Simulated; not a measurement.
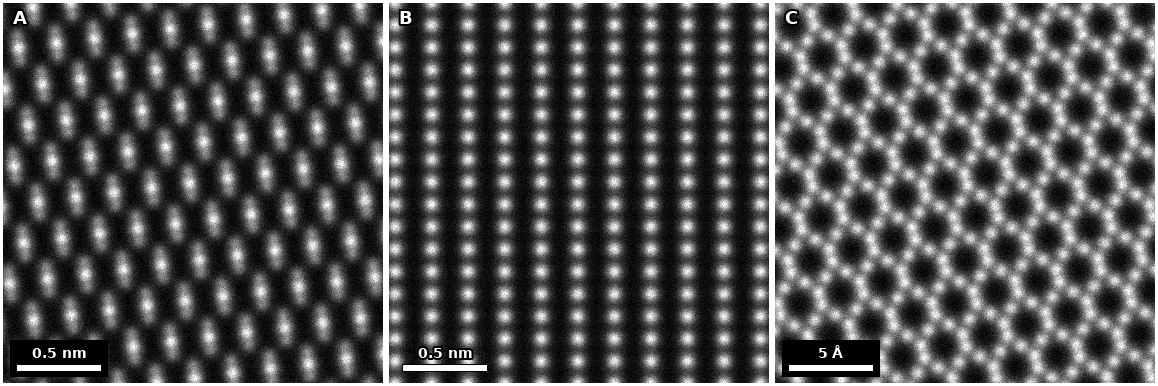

Three views of Rh (P6_3/mmc, No. 194) along different zone axes. Simulated as the projected potential of neutral atoms (B = 0.3 Å²) blurred by a 0.50 Å probe, the thin-sample limit of integrated differential phase contrast. Shot noise was added. Atomic positions: the geometry relaxed with the program, DFT PBEsol, scalar-relativistic, plane waves, PAW.

```xyz
4
Lattice="2.6757 0.0000 0.0000 -1.3378 2.3172 0.0000 0.0000 0.0000 8.7264" Properties=species:S:1:pos:R:3 pbc="T T T"
Rh    0.0000    0.0000    0.0000
Rh    0.0000    1.5448    2.1816
Rh    0.0000    0.0000    4.3632
Rh    1.3378    0.7724    6.5448
```

**Match the panels to the zone axes [101], [201] and [210].**

A is [201]: projected cell 2.28 × 2.58 Å, 116°, plane group c2mm. B is [210]: projected cell 1.34 × 2.18 Å, 90°, plane group p2mm. C is [101]: projected cell 2.56 × 2.65 Å, 119°, plane group c2mm.

Timing: the PBEsol cell relaxation behind this (4 atoms in its input) took 92 s of wall time on one thread (processor not recorded). The program was a development build.
